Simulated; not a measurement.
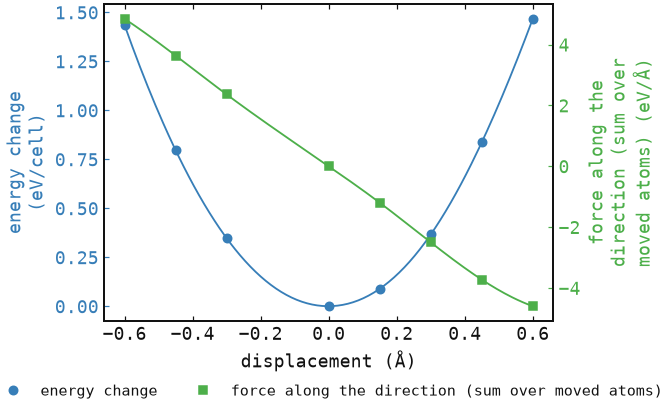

The plot gives the computed energy change and force along the direction (sum over moved atoms) against displacement for Ti₃Al, space group P6_3/mmc (No. 194).

Structure:
```xyz
8
Lattice="5.6878 0.0000 0.0000 -2.8439 4.9258 0.0000 0.0000 0.0000 4.6077" Properties=species:S:1:pos:R:3 pbc="T T T"
Ti    4.2401    0.8358    1.1519
Ti    1.3962    4.0899    3.4558
Ti    2.8439    3.2541    1.1519
Ti   -1.3962    4.0899    3.4558
Ti    1.4477    0.8358    1.1519
Ti    0.0000    1.6717    3.4558
Al    0.0000    3.2839    1.1519
Al    2.8439    1.6419    3.4558
```

Method: one atom of a crystal moved along a line, all else fixed, by plane-wave density functional theory with PAW datasets, free energies less that of the undisturbed cell; scalar-relativistic. Level: PBEsol, no spin polarisation.

| setting | value |
| --- | --- |
| wave cutoff | 420 eV |
| k mesh | 12×12×10 |
| occupations | Gaussian |
| smearing width | 0.15 eV |
| k shift | (0, 0, 0) (mesh steps) |
| start | relaxed |
| moved atom | 1 |
| direction | (−0.7003, −0.4192, −0.5778) (Cartesian unit vector) |

Q: Does the undistorted structure sit at the bottom of the curve?

A: Yes: the energy rises on both sides of the starting structure, which is therefore a minimum along this path.

Q: Read off the course of the force along the direction (sum over moved atoms).

A: It falls from 4.84 eV/Å at displacement −0.60 Å to −4.60 eV/Å at 0.60 Å, and changes sign near 0.00 Å.

Q: What does the calculation give for the harmonic force constant k (E = k x²/2 near the start)?

A: 7.66 eV/Å².

Run times: 8 of the runs behind this (PBEsol single point; inputs of 8 atoms) took 6.1 to 69 s of wall time each (median 56 s), on 2 threads of AMD EPYC 9R45 (Zen 5). Launch command: `dft run input.yaml --threads 2 --pin off --max-ram 5120MiB --backend cpu --events-out ev --progress --plain --runs-dir out`. The hosts were shared, and the program was a development build.
